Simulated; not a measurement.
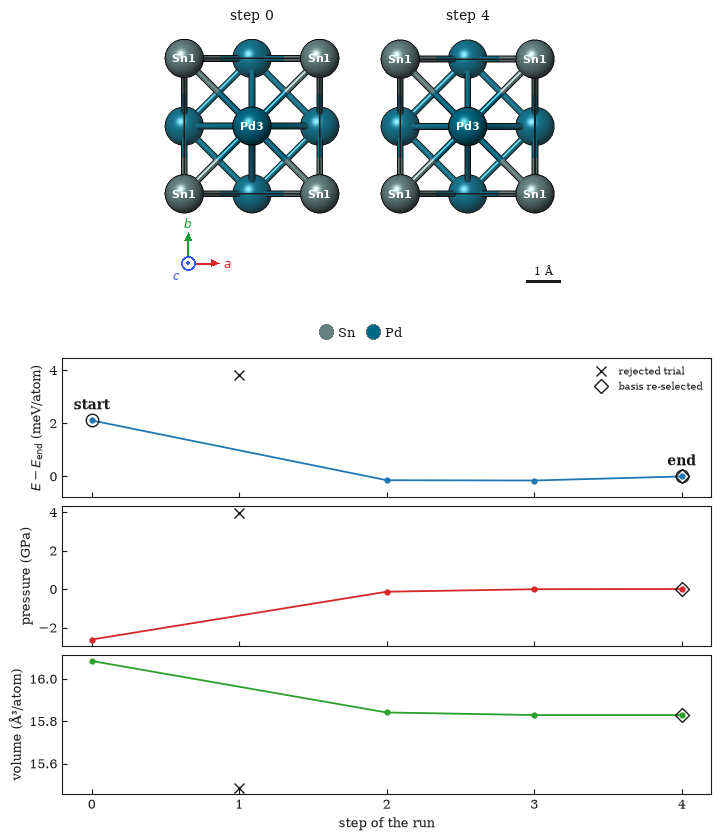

First and last geometry of a relaxation of crystalline SnPd3 (set up in Pm-3m), with the history of the run. A ball-and-stick model of the cell of the calculation, seen along the c axis.

These are results of an electronic-structure code, DFT PBE+D3(BJ), scalar-relativistic, plane waves, PAW, not measurements. (plane-wave cutoff 420 eV; k-point mesh 12 × 12 × 12; occupations gaussian; smearing width 0.1 eV; no spin polarisation; cell and atoms relaxed; force threshold 0.01 eV/Å; at most 80 steps)

> Read the history and describe the run.

It converged. No atom moves by more than 0.005 Å relative to the cell. The drawn cell changes as follows: a = b = c 4.007 → 3.986 Å (−0.5 %); the volume changes by −1.6 %. Near-neighbour distances that change, for instance: Pd–Pd 2.833 → 2.818 Å, Pd–Sn 2.833 → 2.818 Å. The space group stays Pm-3m (No. 221). Over 2 accepted moves (4 points after the start) the energy falls by 2.1 meV per atom. All forces vanish by symmetry, so only the cell relaxes. Pressure: −2.62 GPa at the start and 0.01 GPa at the end. The line search rejected the trial step at point 1 of the run. At 1 point the geometry stayed and the basis and grid were re-selected for the new cell (energy shift of 0.2 meV per atom at most each time). The run took 55 s on 1 thread of Arm Neoverse V2, with other jobs on the host, peak memory 0.44 GiB.
